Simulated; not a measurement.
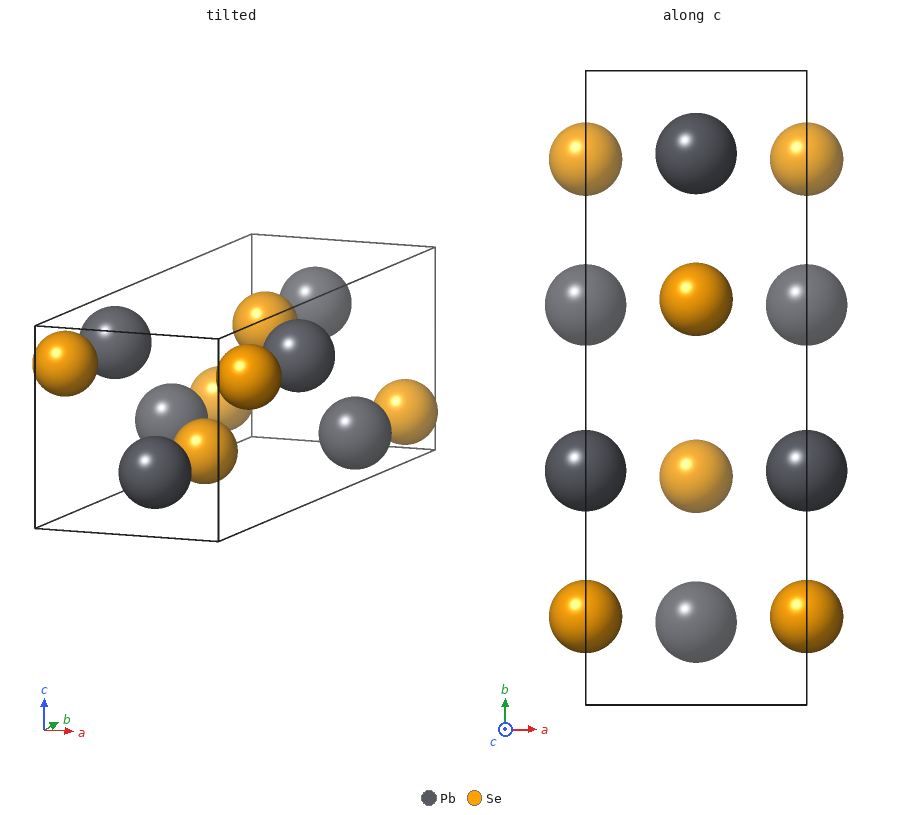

The image is a spheres-only drawing of a crystal, viewed slightly off an axis and along the c axis. The edges of the conventional unit cell are marked.

PbSe, space group Cmcm (No. 63), a = 4.275 Å, b = 12.269 Å, c = 4.433 Å, α = 90.00°, β = 90.00°, γ = 90.00°. Origin of the cell: a structure listed in the Materials Project. The cell was then strained or its atoms displaced on purpose. It was run through an electronic-structure code as a DFT input.

This one geometry was computed with an electronic-structure code (DFT, plane waves, PAW) at three levels of theory: PBE, r2SCAN and HSE06.

> How does the band gap change with the level of theory?

PBE: a gap of 0.82 eV, indirect; r2SCAN: a gap of 1.18 eV, indirect; HSE06: a gap of 1.31 eV, indirect.

> Collect the results in a table.

| level | cutoff (eV) | k-mesh of the run's cell | gap (eV) | pressure (GPa) |
| --- | --- | --- | --- | --- |
| PBE | 420 | 6×6×6 | 0.82 | 1.5 |
| r2SCAN | 500 | 6×6×6 | 1.18 | 0.5 |
| HSE06 | 420 | 4×4×4 | 1.31 | 0.1 |

Gaps are taken on the k-mesh, the band path or extra points of each run.

Wall times with 4 atoms in the input: PBE single point, 4.5 s; r2SCAN single point, 8.9 s; HSE06 single point, 2.2 min. They ran on 4 threads of Arm Neoverse V1. Each time covers all that its run computed. The hosts were shared, so the times are rough. The program was a development build.
